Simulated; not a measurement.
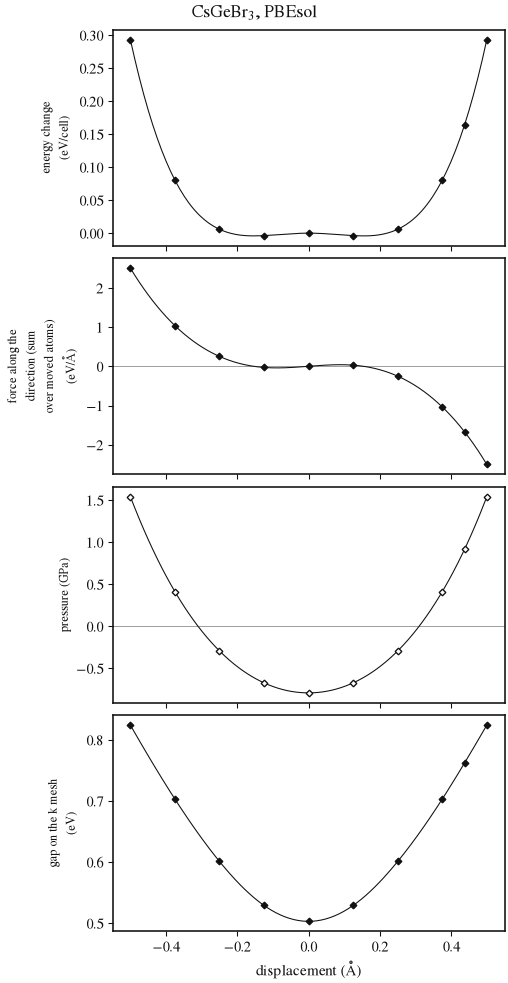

How it was computed, with an electronic-structure code: all atoms of one element of a crystal moved along a line, all else fixed, by plane-wave density functional theory with PAW datasets, free energies less that of the undisturbed cell, pressure positive in compression; scalar-relativistic. Level: PBEsol, no spin polarisation.

```json
{"setting": "wave cutoff", "value": "420 eV"}
{"setting": "k mesh", "value": "6×6×6"}
{"setting": "occupations", "value": "Gaussian"}
{"setting": "smearing width", "value": "0.05 eV"}
{"setting": "k shift", "value": "(0, 0, 0) (mesh steps)"}
{"setting": "start", "value": "as given"}
{"setting": "moved element", "value": "Br"}
{"setting": "direction", "value": "(0, 1, 0) (Cartesian unit vector)"}
```

The given structure:
```xyz
5
Lattice="5.5333 0.0000 0.0000 0.0000 5.5333 0.0000 0.0000 0.0000 5.5333" Properties=species:S:1:pos:R:3 pbc="T T T"
Cs    0.0000    0.0000    0.0000
Ge    2.7667    2.7667    2.7667
Br    2.7667    2.7667    0.0000
Br    2.7667    0.0000    2.7667
Br    0.0000    2.7667    2.7667
```

**Figure.** Energy change, force along the direction (sum over moved atoms), pressure and gap on the k mesh against displacement for CsGeBr₃, space group Pm-3m (No. 221).

The points at displacement −0.375, −0.125, 0.25 and 0.5 follow from computed ones by symmetry.

The energy falls on both sides, so the starting structure is a maximum along this path and is unstable to this distortion. The energy change is 0.2930 eV/cell at displacement −0.5000 Å and 0.2930 eV/cell at 0.5000 Å; the lowest computed point is at displacement −0.1250 Å (−0.0037 eV/cell); there is a further local minimum at 0.1250 Å (−0.0037 eV/cell); the curve passes over a maximum at 0.0000 Å (0.0000 eV/cell). The force along the direction (sum over moved atoms) goes from 2.50 eV/Å at displacement −0.5000 Å to −2.50 eV/Å at 0.5000 Å, not monotonically, and changes sign near −0.14 Å, 0.00 Å and 0.14 Å. The pressure goes from 1.541 GPa at displacement −0.5000 Å to 1.541 GPa at 0.5000 Å, not monotonically, with a low of −0.793 GPa at 0.0000 Å, and changes sign near −0.30 Å and 0.30 Å. The gap on the k mesh stays open and runs from 0.824 eV at displacement −0.5000 Å to 0.824 eV at 0.5000 Å, with its least value, 0.503 eV, at 0.0000 Å.

Caveats: reference crystal is not relaxed.

Run times: 6 of the runs behind this (PBEsol single point; inputs of 5 atoms) took 7 to 21 s of wall time each (median 20 s), on one thread (processor not recorded). The program was a development build.
